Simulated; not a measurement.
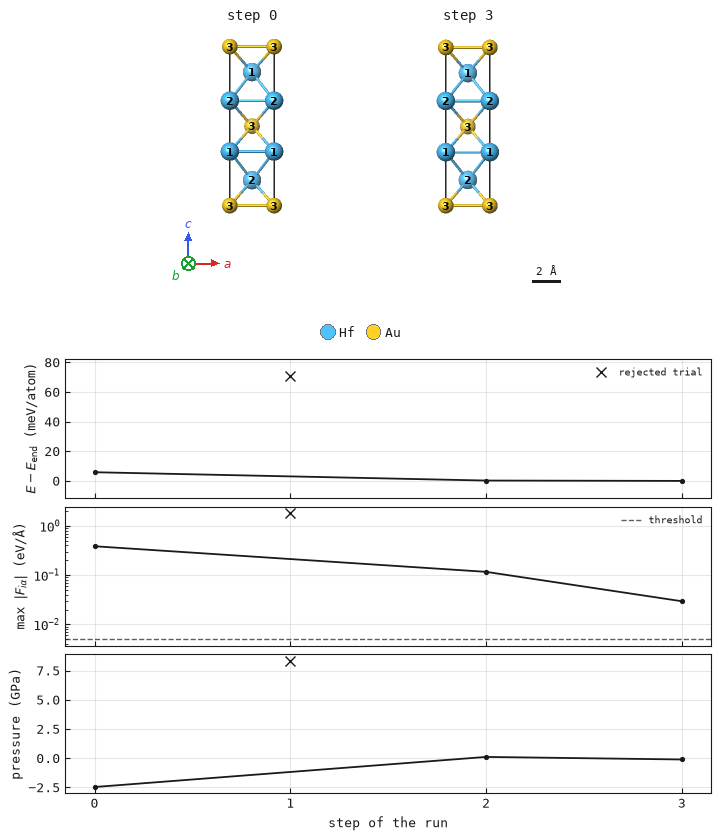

First and last geometry of a relaxation of solid Hf2Au (set up in I4/mmm), with the history of the run. Style: ball-and-stick. Shown: the conventional cell (2 times the calculation's cell), along the b axis. Lengths and directions refer to the drawn axes.

Method: DFT PBEsol, scalar-relativistic, plane waves, PAW. Set-up: plane-wave cutoff 420 eV; k-point mesh 18 × 18 × 18; occupations gaussian; smearing width 0.1 eV; no spin polarisation; cell and atoms relaxed; force threshold 0.005 eV/Å; at most 80 steps.

Question: Did the run converge, and what did it change?

Answer: The run was cut off at its time limit before the relaxation converged, so the last structure is only a point on the way. After 2 accepted moves (3 points after the start) the energy has fallen by 5.9 meV per atom. The largest force component goes from 0.39 to 0.03 eV/Å. The pressure goes from −2.46 to −0.10 GPa. The line search rejected the trial step at point 1 of the run, counted from 0. The largest moves relative to the cell, 0.024 Å, are those of Hf1 and Hf2. Hf1 goes along −c. Au stays in place. The drawn cell changes as follows: a = b 3.231 → 3.212 Å (−0.6 %), c 11.606 → 11.542 Å (−0.5 %); the volume changes by −1.7 %. Near-neighbour distances that change, for instance: Hf1–Hf2 3.096 → 3.046 Å, Hf1–Hf1 3.231 → 3.212 Å, Au3–Au3 3.231 → 3.212 Å. The space group stays I4/mmm (No. 139). The run took 6.1 min on 1 thread of Arm Neoverse V2 (shared host), peak memory 1.1 GiB.
